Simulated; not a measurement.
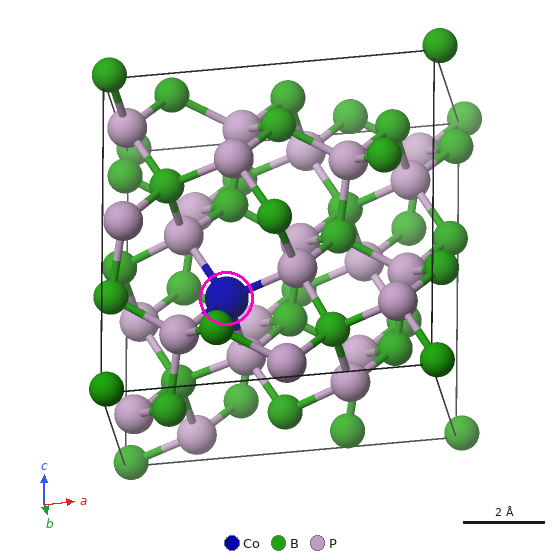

The image is a ball-and-stick drawing of a crystal, viewed from a general direction. The lines enclose the supercell; boundary atoms appear with their images. The host is BP, in a cell of 48 sites, and the cell carries a charge of -1. A ring marks the defect's site.

### How does this supercell depart from the perfect host?

Cobalt on a boron site (a substitutional impurity). It is bonded to four P in a tetrahedral arrangement at about 2.1 Å.

The calculation: unnamed code, DFT PBE, scalar-relativistic, plane waves, PAW, with E_cut = 420 eV, k-point mesh 2×2×2, Gaussian smearing of 0.01 eV, collinear spins.

### Does the cell have a net magnetic moment?

Yes, 3.0 μB in the cell.

The atoms were relaxed in the host's cell with the program, DFT PBE, scalar-relativistic, plane waves, PAW.

Time and hardware: the PBE relaxation behind this (48 atoms in its input) took 34 s on 4 threads (processor not recorded). The program was a development build.
